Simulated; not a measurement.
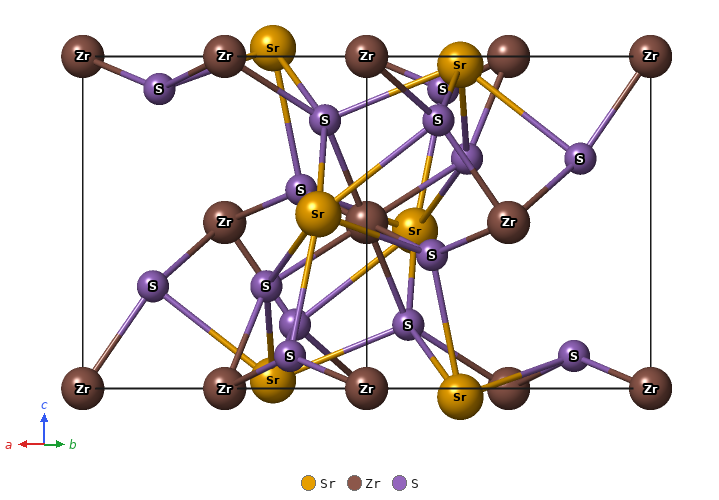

View along [110], drawn as a ball-and-stick model. The parallelepiped is the conventional unit cell.

Size of the cell: a = 7.159 Å, b = 9.805 Å, c = 6.762 Å, α = 90.00°, β = 90.00°, γ = 90.00°.

The composition is SrZrS3.

Q: What surrounds each Zr atom?

A: Each Zr has six S in an octahedral arrangement at about 2.5 Å.

Q: What extended units do the bonds make?

A: The bonds build a three-dimensional framework.

Origin of the cell: a structure listed in the Materials Project. Earlier steps of the study may have refined or changed the cell and positions. It was run through an electronic-structure code as a DFT input.

Cost: the run behind this (20 atoms in its input) needed 88 s of wall time on one thread of Arm Neoverse V2. The host was shared, and the program was a development build.
